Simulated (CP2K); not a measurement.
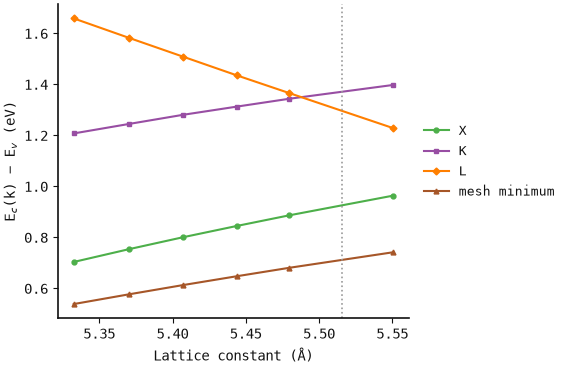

Lowest conduction level at each named k point, counted from the valence-band top at Γ, and the lowest one over the whole k mesh (the mesh minimum, which lies off these points). One run is left out (dotted line).

System: diamond-type Si, space group Fd-3m, 2 atoms in the primitive cell. The cell is scaled uniformly. Level of theory: LDA, GTH_POTENTIALS Si GTH-PADE-q4; TZVP-MOLOPT-PBE-GTH basis, no spin polarisation, no spin-orbit coupling, 8×8×8 k mesh, Fermi-Dirac smearing of 0.026 eV; code CP2K.

| cell | X (eV) | K (eV) | L (eV) | mesh minimum (eV) |
| --- | --- | --- | --- | --- |
| a = 5.333 Å | 0.70 | 1.21 | 1.66 | 0.54 |
| a = 5.370 Å | 0.75 | 1.24 | 1.58 | 0.58 |
| a = 5.407 Å | 0.80 | 1.28 | 1.51 | 0.61 |
| a = 5.444 Å | 0.84 | 1.31 | 1.44 | 0.65 |
| a = 5.480 Å | 0.89 | 1.34 | 1.37 | 0.68 |
| a = 5.550 Å | 0.96 | 1.40 | 1.23 | 0.74 |

Q: What does the missing run, at a = 5.515 Å, give?

A: Fits through the other points against the logarithm of the volume give 0.93 eV at X, 1.37 eV at K, 1.30 eV at L and 0.71 eV at the mesh minimum (straight lines). The run itself gives 0.93, 1.37, 1.30 and 0.71 eV, within 0.01 eV of the estimates.

Q: What are the deformation potentials dE/d ln V?

A: Straight lines against ln V have slopes of +2.2 eV at X, +1.6 eV at K, −3.6 eV at L and +1.7 eV at the mesh minimum.

The basis of atomic orbitals isn't converged, which shifts gaps and empty levels. LDA, GGA and most meta-GGA functionals understate gaps. Γ is left out: the lowest level there has a kink along the series, as when two levels cross.

Cost: 7 timed runs behind this (LDA single point; inputs of 2 atoms) took 15 to 22 s of wall time each (median 20 s), on one thread of Arm Neoverse V2. Launch command: `OMP_NUM_THREADS=1 cp2k.psmp -i si_eos.inp -o si_eos.out`. The hosts were shared with other jobs, which can slow a run.
